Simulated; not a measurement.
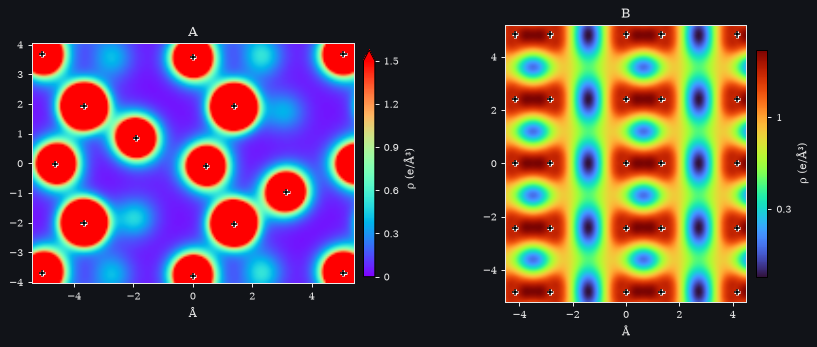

The valence pseudo-density of 2 systems, each on a plane through atoms (crosses mark nuclei in the plane).

Level of theory: DFT PBE, scalar-relativistic, plane waves, PAW.

System 1: C, the (11̄0) plane of the conventional cell. Space group P6/mmm.

```yaml
crystal:
  lattice:
    - [4.83717, 0.00000, 0.00000]
    - [-2.41859, 4.18911, 0.00000]
    - [0.00000, 0.00000, 4.17248]
  atoms:
    - { symbol: C, position: [0.66667, 0.33333, 0.18393] }
    - { symbol: C, position: [0.33333, 0.66667, 0.18393] }
    - { symbol: C, position: [0.66667, 0.33333, 0.81607] }
    - { symbol: C, position: [0.33333, 0.66667, 0.81607] }
    - { symbol: C, position: [0.50000, 0.50000, 0.34046] }
    - { symbol: C, position: [0.00000, 0.50000, 0.34046] }
    - { symbol: C, position: [0.50000, 0.00000, 0.34046] }
    - { symbol: C, position: [0.50000, 0.50000, 0.65954] }
    - { symbol: C, position: [0.50000, 0.00000, 0.65954] }
    - { symbol: C, position: [0.00000, 0.50000, 0.65954] }
```

System 2: ZrO2, the (101) plane of the conventional cell. Space group Pbca; a structure from a database of computed crystals, not necessarily the ambient phase.

```xyz
24
Lattice="5.1306 0.0000 0.0000 0.0000 10.1472 0.0000 0.0000 0.0000 5.2974" Properties=species:S:1:pos:R:3 pbc="T T T"
Zr    3.8578    3.8999    5.1124
Zr    1.2728    8.9735    2.8337
Zr    3.8381    6.2473    2.4637
Zr    1.2925    1.1737    0.1850
Zr    1.2728    6.2473    0.1850
Zr    3.8578    1.1737    2.4637
Zr    1.2925    3.8999    2.8337
Zr    3.8381    8.9735    5.1124
O     3.2043    2.9301    3.3223
O     1.9263    8.0037    4.6238
O     4.4917    7.2171    0.6736
O     0.6390    2.1435    1.9751
O     1.9263    7.2171    1.9751
O     3.2043    2.1435    0.6736
O     0.6390    2.9301    4.6238
O     4.4917    8.0037    3.3223
O     5.1186    4.8512    1.3837
O     0.0120    9.9248    1.2650
O     2.5773    5.2960    4.0324
O     2.5533    0.2224    3.9137
O     0.0120    5.2960    3.9137
O     5.1186    0.2224    4.0324
O     2.5533    4.8512    1.2650
O     2.5773    9.9248    1.3837
```

Match each panel to its system.

Answer. Panel A is system 2, ZrO2: the plane holds Zr and O. Zr–O (2.06 Å): ρ is about 0.75 e/Å³ halfway. Panel B is system 1, C: the plane holds C. C–C (1.33 Å): the density is about 2.4 e/Å³ at the midpoint.

Wall times: PBE single point (10 atoms), 95 s on 2 threads; PBE cell relaxation (24 atoms), 5.8 min on 4 threads. They ran on Intel Xeon at 2.7 GHz. Launch command of the longer: `dft run input.yaml --threads 4 --pin off --max-ram 10240MiB --backend cpu --events-out ev --progress --plain --runs-dir out`. This isn't a like-for-like benchmark. The hosts were shared, so the times are rough. The program was a development build.
